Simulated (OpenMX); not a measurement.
# A series of single points on LuP

System: LuP (2 atoms in the cell).
Method: Kohn-Sham DFT of a periodic cell, PBE, OpenMX 2013 PBE set, no spin polarisation (OpenMX 3.8.5).

The 7 runs differ only in the geometry, by an even scaling of the cell at fixed fractional positions. The structure derives from a Materials Project entry.

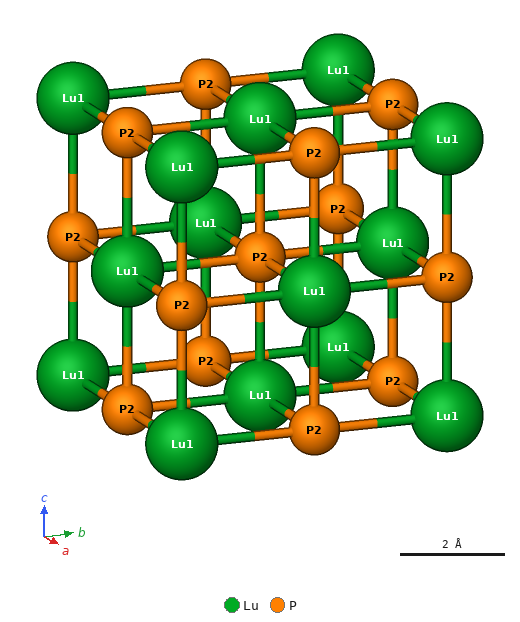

Figure 1. The structure of run 4 (ball-and-stick view of the cell 4 times as large as that of the calculation, set on its symmetry axes, seen slightly off an axis; atoms are numbered from 1 in the order of the input).

## Input of run 4
```
System.CurrrentDirectory             ./
System.Name                          LuP
DATA.PATH                            ./DFT_DATA13
level.of.stdout                      1
level.of.fileout                     0
Species.Number                       2
<Definition.of.Atomic.Species
  Lu  Lu8.0-s3p2d2f1         Lu_PBE13
  P   P7.0-s2p2d1f1          P_PBE13
Definition.of.Atomic.Species>

Atoms.Number                         2
Atoms.SpeciesAndCoordinates.Unit     FRAC
<Atoms.SpeciesAndCoordinates
    1  Lu    0.0000000000    0.0000000000    0.0000000000   5.500  5.500
    2  P     0.5000000000    0.5000000000    0.5000000000   2.500  2.500
Atoms.SpeciesAndCoordinates>

Atoms.UnitVectors.Unit               Ang
<Atoms.UnitVectors
     0.0000000000    2.7618574834    2.7618574834
     2.7618574834    0.0000000000    2.7618574834
     2.7618574834    2.7618574834    0.0000000000
Atoms.UnitVectors>

scf.XcType                           GGA-PBE
scf.SpinPolarization                 off
scf.ElectronicTemperature            580.226
scf.energycutoff                     300.0
scf.maxIter                          100
scf.EigenvalueSolver                 band
scf.Kgrid                            9 9 9
scf.Mixing.Type                      rmm-diisk
scf.Init.Mixing.Weight               0.05
scf.Min.Mixing.Weight                0.001
scf.Max.Mixing.Weight                0.3
scf.Mixing.History                   25
scf.Mixing.StartPulay                8
scf.criterion                        1.0e-8
scf.stress.tensor                    on
MD.Type                              nomd
```

Command:
```bash
openmx LuP.dat -nt 1 > LuP.std
```

Lattice vectors (Å) and fractional positions of run 4:
```
   0.000000    2.761857    2.761857
   2.761857    0.000000    2.761857
   2.761857    2.761857    0.000000
Lu  0.000000  0.000000  0.000000
P   0.500000  0.500000  0.500000
```

Run 6 has the same physical settings and fractional positions; its lattice vectors (Å) are:
```
   0.000000    2.798202    2.798202
   2.798202    0.000000    2.798202
   2.798202    2.798202    0.000000
```

## Results, with one run withheld

| run | volume per atom (Å³) | free energy per atom, from the lowest run given (meV) |
| --- | --- | --- |
| 1 | 19.803 | 49.17 |
| 2 | 20.224 | 28.10 |
| 3 | 20.646 | 13.21 |
| 4 | 21.067 | 3.87 |
| 5 | 21.488 | 0.00 |
| 6 | 21.910 | ? |
| 7 | 22.331 | 5.70 |

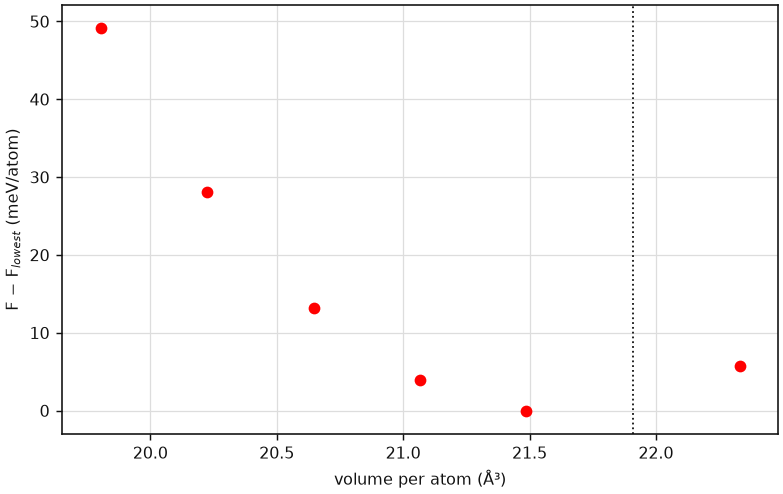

Figure 2. Free energy per atom of the runs given; the dotted line marks run 6.

Fit the runs given and predict run 6.

A cubic polynomial in V^(−2/3) (the Birch–Murnaghan form), fitted to the 6 runs given, misses them by at most 0.10 meV per atom. With x = V^(−2/3) − 0.13180 Å⁻², it reads F = 6.9906 + 4881.9 x + 8.0984e+05 x² − 1.3432e+06 x³ (meV per atom). At run 6 it gives 0.66 meV per atom, and the run itself gives 0.75. The fit has its minimum at 21.631 Å³ per atom, where V d²F/dV² gives 89.8 GPa: the bulk modulus at this level, since symmetry fixes the shape and the positions.

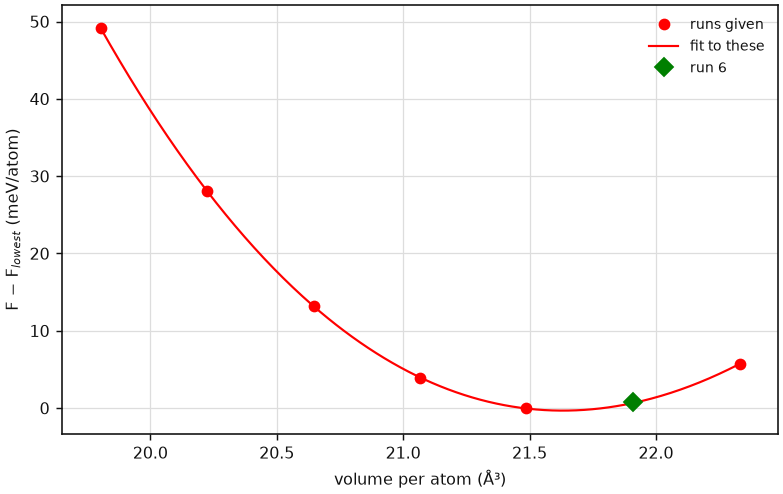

Figure 3. The fit and the withheld run.

## Some lines of the output (run 6)
```
[...]
  Cell_Volume =    295.708382488326 (Bohr^3)
        Total energy (Hartree) at MD = 1
   kloop=0
   kloop=1
   kloop=364
```

Notes: With a small basis of atomic orbitals these values can differ much from converged plane-wave results.

Run times: 7 timed runs behind this (PBE single point; inputs of 2 atoms) needed 95 s to 1.9 min of wall time each (median 1.7 min), on one thread of Arm Neoverse V1. The hosts were shared with other jobs.
